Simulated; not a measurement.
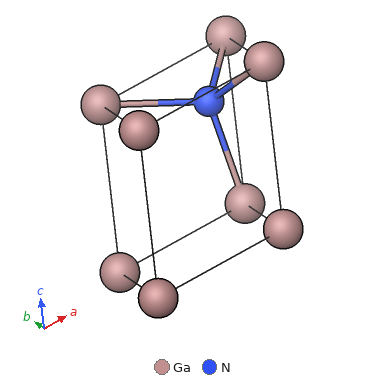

System: GaN, space group F-43m (No. 216). The picture shows the cell.

Input file:
```
crystal:
  lattice:
    - [0.0, 2.2188154632, 2.2188154632]
    - [2.2188154632, 0.0, 2.2188154632]
    - [2.2188154632, 2.2188154632, 0.0]
  atoms:
    - { symbol: Ga, position: [0.0, 0.0, 0.0] }
    - { symbol: "N", position: [0.75, 0.75, 0.75] }
basis:
  ecutwfc: 420
kpoints:
  mp_grid: { grid: [10, 10, 10] }
hamiltonian:
  xc: pbe
scf:
  occupations: { method: fixed }
output:
  forces: true
  stress: true
  eigenvalues: true
  polarization: {}
elastic:
  mode: relaxed_ion
  stencil: two_point
```

Command:
```bash
dft run input.yaml --threads 1 --pin off --max-ram 3072MiB --backend cpu --events-out ev --progress --plain --runs-dir out
```

Calculation: proper piezoelectric stress tensor of an insulator from Berry phases at small strains, Voigt columns xx yy zz yz xz xy, Cartesian axes of the cell vectors; plane waves with PAW datasets, Γ-centred k mesh. Level: PBE, no spin polarisation.

wave cutoff 420 eV; k mesh 10×10×10; occupations fixed; pressure 15 GPa; ions relaxed; strain amplitude 0.002.

Describe the result: the piezoelectric tensor e in Voigt notation.

The largest components, equal in size at 0.656 C/m², are e14, e25 and e36. Three components exceed 1 % of the largest: e14 = −0.656, e25 = −0.656, e36 = −0.656 C/m².

```
      xx     yy     zz      yz      xz      xy
x  0.000  0.000  0.000  -0.656   0.000   0.000
y  0.000  0.000  0.000   0.000  -0.656   0.000
z  0.000  0.000  0.000   0.000   0.000  -0.656
```

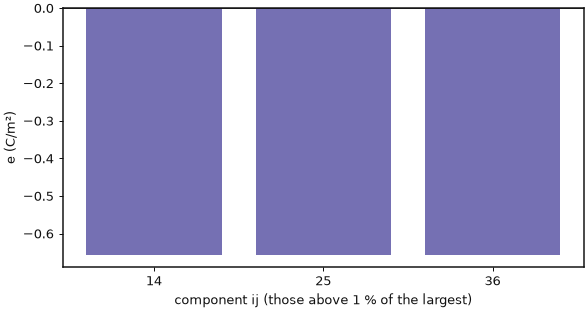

The PBE elastic-constant run behind this (2 atoms in its input) took 71 s (wall time) on one thread of Arm Neoverse V1, with a peak memory of 0.41 GiB. The host was shared, and the program was a development build.
